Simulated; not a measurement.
Input of the run:

```yaml
crystal:
  lattice:
    - [2.5539396017, 0.0, 0.0]
    - [-1.2769698009, 2.2117765748, 0.0]
    - [0.0, 0.0, 4.226855]
  atoms:
    - { symbol: "N", position: [0.3333333333, 0.6666666667, 0.125276] }
    - { symbol: "N", position: [0.6666666667, 0.3333333333, 0.625276] }
    - { symbol: B, position: [0.3333333333, 0.6666666667, 0.499724] }
    - { symbol: B, position: [0.6666666667, 0.3333333333, 0.999724] }
kpoints:
  mp_grid: { grid: [12, 12, 6] }
  band_path:
    path:
      - [0.0, 0.0, 0.0]
      - [0.5, 0.0, 0.0]
      - [0.3333333333, 0.3333333333, 0.0]
      - [0.0, 0.0, 0.0]
      - [0.0, 0.0, 0.5]
      - [0.5, 0.0, 0.5]
      - [0.3333333333, 0.3333333333, 0.5]
      - [0.0, 0.0, 0.5]
    npoints: 6
scf:
  occupations: { method: fermi_dirac, width: 0.05 }
hamiltonian:
  xc: r2scan
  pseudopotentials: { kind: all_electron, lapw: { basis_error: 0.002 } }
output:
  forces: true
  stress: true
  eigenvalues: true
```

System: wurtzite BN, space group P6_3mc (No. 186), 4 atoms in the cell.

Level of theory: r2SCAN, all-electron LAPW, no spin polarisation, no spin-orbit coupling, 12×12×6 k mesh.

What does the calculation give for the electronic structure? The path is Γ–M–K–Γ–A–L–H–A.

An insulator. The gap along this path is 5.74 eV and indirect, from the valence-band top at Γ to the conduction-band bottom at K; the smallest direct gap is 8.93 eV, between Γ and M. Two bands meet at the valence-band top at Γ: it is doubly degenerate (spin aside). The direct gaps are 9.43 eV at M, 11.31 eV at K and 10.84 eV at L.

LDA, GGA and most meta-GGA functionals understate gaps. The cell is at −5 GPa in this functional. The usual form of BN is layered hexagonal.

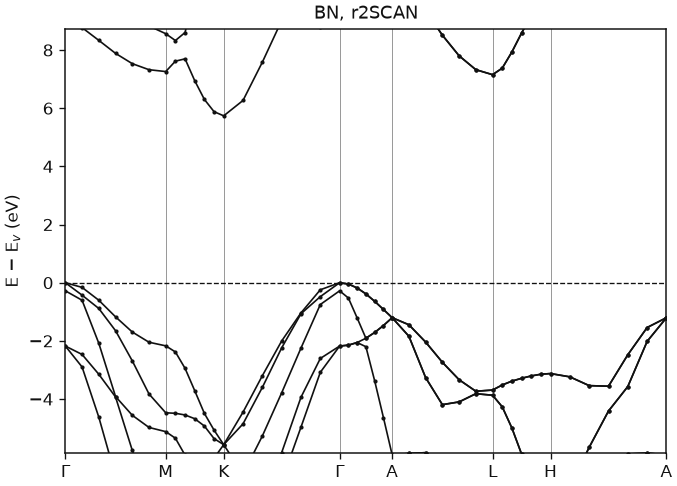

Band structure. Energies are counted from the top of the valence band. The path runs straight from each named point to the next. The path has few k points, so lines between them are rough.

The r2SCAN band structure behind this (4 atoms in its input) took 25 s (wall time) on 2 threads of AMD EPYC 7R43 (Zen 3), with a peak memory of 0.38 GiB. Command: `dft run input.yaml --threads 2 --pin off --max-ram 8192MiB --backend cpu --events-out ev --progress --plain --runs-dir out`. The host was shared, and the program was a development build.
